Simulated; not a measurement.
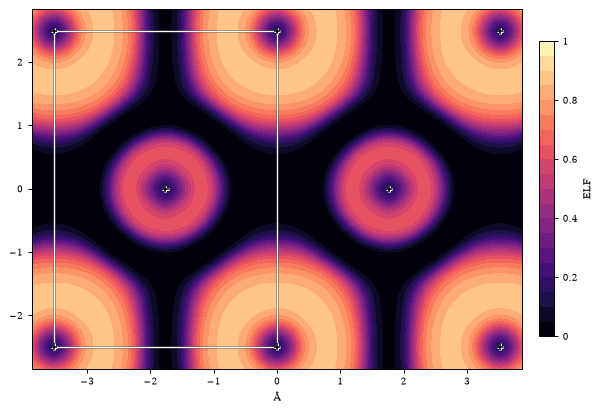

The electron localisation function on a plane through atoms (crosses mark nuclei in the plane).

Level of theory: Kohn-Sham DFT of a periodic cell, r2SCAN, built-in PAW.

Candidates:
A. CaS, a = 5.61 Å, b = 5.61 Å, c = 5.61 Å, α = 90.00°, β = 90.00°, γ = 90.00°. Space group Fm-3m; computed pressure about 3 GPa in this cell.
B. Sn2Pt, a = 6.38 Å, b = 6.38 Å, c = 6.38 Å, α = 90.00°, β = 90.00°, γ = 90.00°. Space group Fm-3m; computed pressure about 6 GPa in this cell.
C. NaCl, a = 3.53 Å, b = 3.53 Å, c = 3.53 Å, α = 90.00°, β = 90.00°, γ = 90.00°. Space group Pm-3m; a structure from a database of computed crystals, not necessarily the ambient phase.

Question: Which candidate gave the map?

Answer: Candidate C: NaCl on the (011) plane of the conventional cell, which holds Cl and Na. Na–Cl (3.05 Å): the ELF peaks at about 0.90 in the valence shell of Cl, 0.8 Å from its nucleus, and is about 0.40 at the midpoint: a largely ionic contact.

Cost: 3 timed runs behind this (r2SCAN single point; inputs of 2 to 3 atoms) needed 1.7 to 3.6 s of wall time each, on 2 threads of Arm Neoverse V1 or Arm Neoverse V2. The hosts were shared with other jobs. The program was a development build.
